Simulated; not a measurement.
System: TaRu.

The calculation's input:

```
crystal:
  lattice:
    - [3.053, 0.0, 0.0]
    - [0.0, 3.053, 0.0]
    - [0.0, 0.0, 3.389]
  atoms:
    - { symbol: Ta, position: [0.5, 0.5, 0.5] }
    - { symbol: Ru, position: [-0.0341604645, -0.0341604645, -0.0341604645] }
basis:
  ecutwfc: 420
kpoints:
  mp_grid: { grid: [16, 16, 14] }
hamiltonian:
  xc: pbesol
scf:
  occupations: { method: gaussian, width: 0.15 }
output:
  forces: true
  stress: true
  eigenvalues: true
  write_density: true
  write_potential: true
  elf: true
  volumetric_format: npy
```

Run with:

```sh
dft run input.yaml --threads 1 --pin off --max-ram 2560MiB --backend cpu --events-out ev --progress --plain --runs-dir out
```

Below, planes, directions and counts refer to the conventional cell (a = 4.32 Å, b = 4.32 Å, c = 3.39 Å, α = 90.00°, β = 90.00°, γ = 90.00°).

Space group Cm; changed on purpose from its base cell (all Ru atoms moved +0.188 Å, as atom 2 towards its neighbour atom 1 (Ta) at 2.744 A); not relaxed (largest force 1.0 eV/Å); computed pressure about −2 GPa in this cell; computed without spin polarisation.

Level of theory: DFT PBEsol, scalar-relativistic, plane waves, PAW.

> What can the converged valence pseudo-density and electron localisation function tell about the bonding?

Ta–Ru (2.56 Å): the density is about 0.51 e/Å³ at the midpoint; the ELF is about 0.35 at the midpoint.

> Metal or insulator at this level of theory?

It has no gap at the Fermi level at this level of theory.

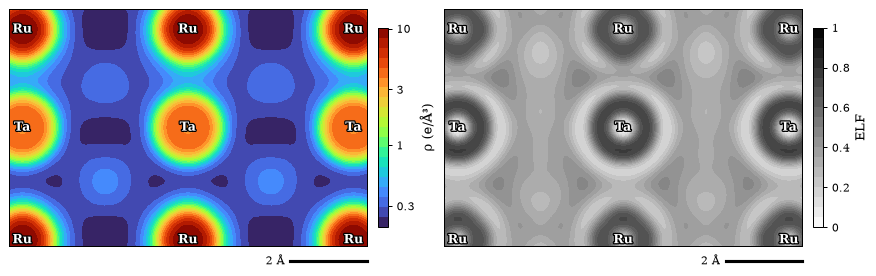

Computed valence pseudo-density and electron localisation function on the (101̄) plane of the conventional cell, in this order. 

Cost: the PBEsol single point behind this (2 atoms in its input) took 53 s on one thread of Arm Neoverse V2, with a peak memory of 0.79 GiB. The host was shared with other jobs. The program was a development build.
